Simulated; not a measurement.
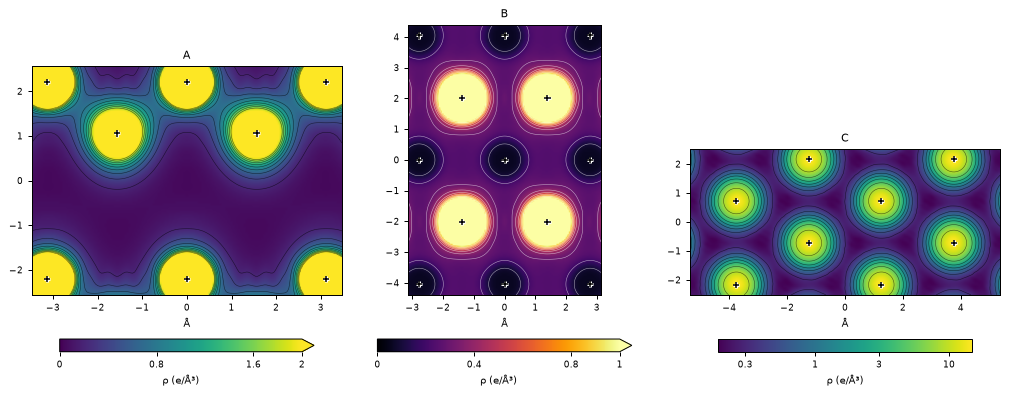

The valence pseudo-density of 3 systems, each on a plane through atoms (crosses mark nuclei in the plane).

Level of theory: DFT r2SCAN, scalar-relativistic, plane waves, PAW.

System 1: AlNi, the (110) plane of the conventional cell. Space group P4/mmm; a structure from a database of computed crystals, not necessarily the ambient phase; changed on purpose from its base cell (strain along c alone, the other axes held, atoms relaxed: -3.0 %); computed pressure about 6 GPa in this cell; computed without spin polarisation.

System 2: AlGaN2, the (010) plane of the conventional cell. Space group P-4m2; a structure from a database of computed crystals, not necessarily the ambient phase; changed on purpose from its base cell (strain -0.0050 x Voigt [1, 1, 0, 0, 0, 0], atoms carried along).

```
Al Ga N
1.0
     3.12517    0.00000    0.00000
     0.00000    3.12517    0.00000
     0.00000    0.00000    4.42384
Al Ga N
1 1 2
Direct
  0.50000 0.50000 0.50000
  0.00000 0.00000 0.00000
  0.50000 0.00000 0.73826
  0.00000 0.50000 0.26174
```

System 3: Au, the (100) plane of the calculation cell. Space group P6₃/mmc; a cell that goes back to a database of computed crystals (as listed there, or changed since), not necessarily the ambient phase.

Q: Match each panel to its system.

A: Panel A is system 2, AlGaN2: the plane holds Ga and N. Ga–N (1.94 Å): ρ is about 0.74 e/Å³ halfway. Panel B is system 1, AlNi: the plane holds Al and Ni. Al–Ni (2.46 Å): ρ at the midpoint is about 0.32 e/Å³. Panel C is system 3, Au: the plane holds Au. Au–Au (2.89 Å): the density is about 0.27 e/Å³ at the midpoint.

Wall times: r2SCAN single point (2 runs, 2 to 4 atoms), 6.1 to 14 s each; r2SCAN cell relaxation (6 atoms), 2.8 min. They ran on one thread of Intel Xeon 6975P-C (Granite Rapids). Launch command: `dft run input.yaml --threads 1 --pin off --max-ram 2560MiB --backend cpu --events-out ev --progress --plain --runs-dir out`. Each time covers all that its run computed. The hosts were shared, and the program was a development build.
